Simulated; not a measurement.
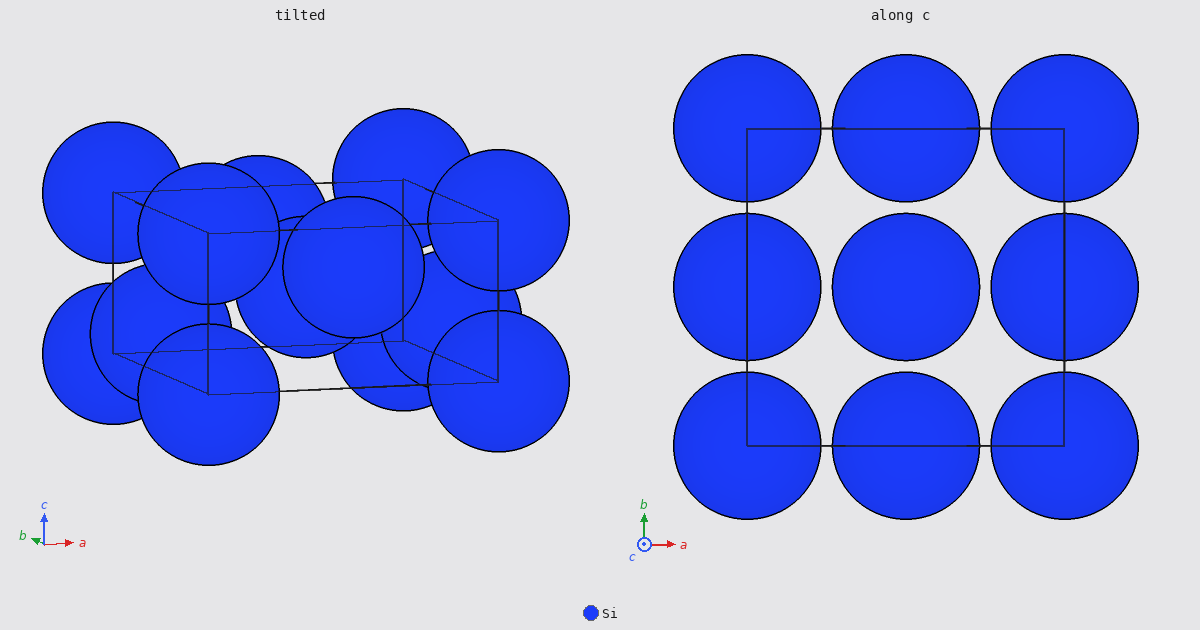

Shown here is a space-filling view of the crystal, taken slightly off an axis and along the c axis. Atoms at the boundary of the conventional unit cell (the box) are drawn once for each face, edge or corner they touch.

Si, space group I4_1/amd (No. 141), a = 4.74 Å, b = 4.74 Å, c = 2.53 Å, α = 90.00°, β = 90.00°, γ = 90.00°.

The calculation: unnamed code, DFT r2SCAN, scalar-relativistic, plane waves, PAW, with 500 eV cutoff, k-points about 0.14 Å⁻¹ apart, Gaussian smearing of 0.15 eV, no spin polarisation.

Is it conducting or gapped at this level?

Answer. No gap: in this calculation bands cross the Fermi level.

State the hydrostatic pressure.

Answer. The computed pressure is 9.0 GPa (compressed: it would expand). The stress isn't hydrostatic: its largest component is 11.5 GPa in size.

Provenance: a structure listed in the Materials Project. The cell was then strained or its atoms displaced on purpose. The program was used for an electronic-structure calculation on it.

At this level of theory the run's own cell isn't at rest (compressed, at 9 GPa), so its distances can differ from those at equilibrium, the more so the softer the solid.

The r2SCAN single point behind this (2 atoms in its input) took 23 s on one thread of Arm Neoverse V2, with a peak memory of 0.53 GiB. The command was `dft run input.yaml --threads 1 --pin off --max-ram 2560MiB --backend cpu --events-out ev --progress --plain --runs-dir out`. The host was shared, and the program was a development build.
